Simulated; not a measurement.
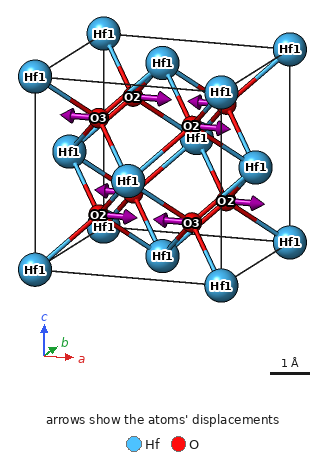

Phonons of crystalline HfO2 relaxed at −1 GPa, space group Fm-3m (No. 225), at the zone centre. The optical levels lie at 212 (×3), 560 (×3) cm⁻¹. One mode is drawn. The purple arrows give the relative displacements of the atoms. Style: ball-and-stick. Shown: the conventional cell (4 times the calculation's cell), slightly off an axis. Lengths and directions refer to the drawn axes.

The calculation used an electronic-structure code, DFT PBE, scalar-relativistic, plane waves, PAW. (plane-wave cutoff 420 eV; k-point mesh 8 × 8 × 8; occupations fixed; target pressure -1 GPa; no spin polarisation)

Frequencies are those without the non-analytic (LO–TO) term.

To which level does it belong?

Answer. The level at 560 cm⁻¹. This is the T₂g mode (triply degenerate; one member of the set is drawn), the highest optical level, Raman-active by symmetry. The Hf atoms stay at rest; all motion is along a; atoms of one kind move against one another, with no net shift of their sublattice.

The PBE phonon run behind this needed 23 s on one thread of Intel Xeon 6975P-C (Granite Rapids), with a peak memory of 0.65 GiB. The command was `dft run input.yaml --threads 1 --pin off --max-ram 3072MiB --backend cpu --events-out ev --progress --plain --runs-dir out`. The host was shared, and the program was a development build.
